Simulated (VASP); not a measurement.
YCo2Ge2: space group I4/mmm (No. 139), a = 3.931 Å, b = 3.931 Å, c = 10.051 Å, α = 90.00°, β = 90.00°, γ = 90.00°. Source: a cell listed in the Materials Project, as set up for an electronic-structure calculation. Forms under 0.4 % of the area are left out.

What shape follows from the Bravais–Friedel–Donnay–Harker rule?

Answer. The forms computed, by share of the surface:

```csv
form,faces,d (Å),share of area (%)
{101},8,3.661,65.9
{002},2,5.026,30.5
{110},4,2.779,3.6
```

Widths along a, b and c stand as 1.00 : 1.00 : 0.68.

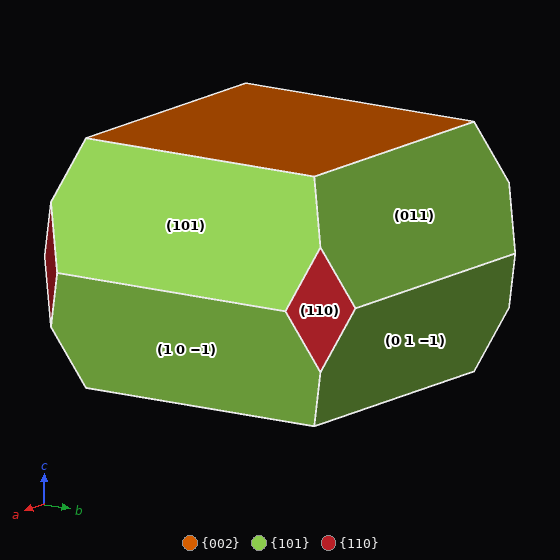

The computed shape, faces indexed. The rule is geometric and ignores bonding and growth conditions.

Time and hardware: the PBE single point behind this (5 atoms in its input) needed 29 min of wall time on one MPI rank of AMD EPYC 9R14 (Zen 4). Launch command: `mpirun -np 1 vasp_std > vasp.out`. The host was shared with other jobs.
